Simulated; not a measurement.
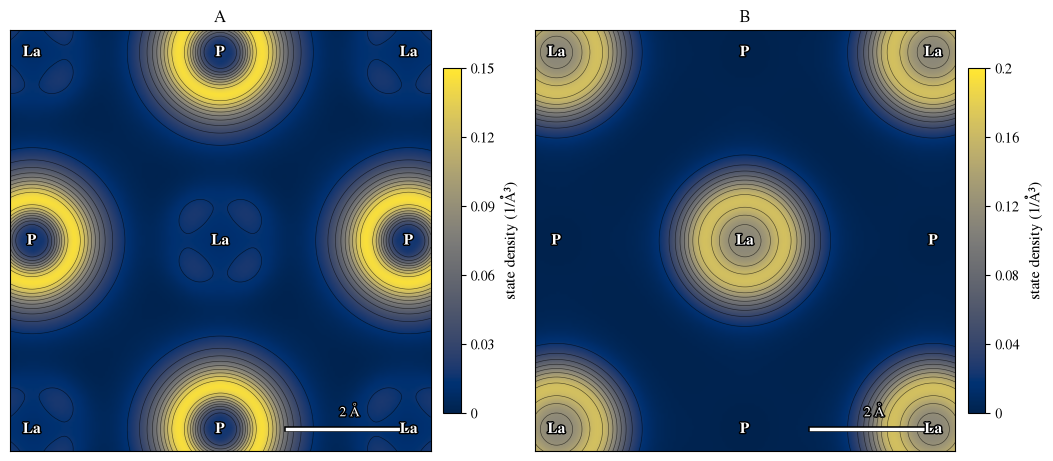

LaP: densities of the states in two energy windows, on the (100) plane of the conventional cell.

Space group Fm-3m.

All numbers below come from an electronic-structure code, DFT r2SCAN, scalar-relativistic, plane waves, PAW.

The plotted fields are those of the smooth pseudo-waves, so they aren't physical inside the PAW spheres.

The windows, about the Fermi level, are −16.8 to −16.0 eV and −9.7 to −8.1 eV. Which panel shows which?

Panel A: −9.7 to −8.1 eV, a separate group of bands, mainly P 3s (70 %), La 5d (15 %) and La 6s (10 %).
Panel B: −16.8 to −16.0 eV, a separate group of bands (semicore or deep states), mainly La 5p (95 %).
The characters are Löwdin shares on a minimal set of atomic orbitals.

Of two timed runs behind this (inputs of 2 atoms), the shorter needed 10 s of wall time and the longer 22 s, on one thread of Arm Neoverse N1. The hosts were shared, and the program was a development build.
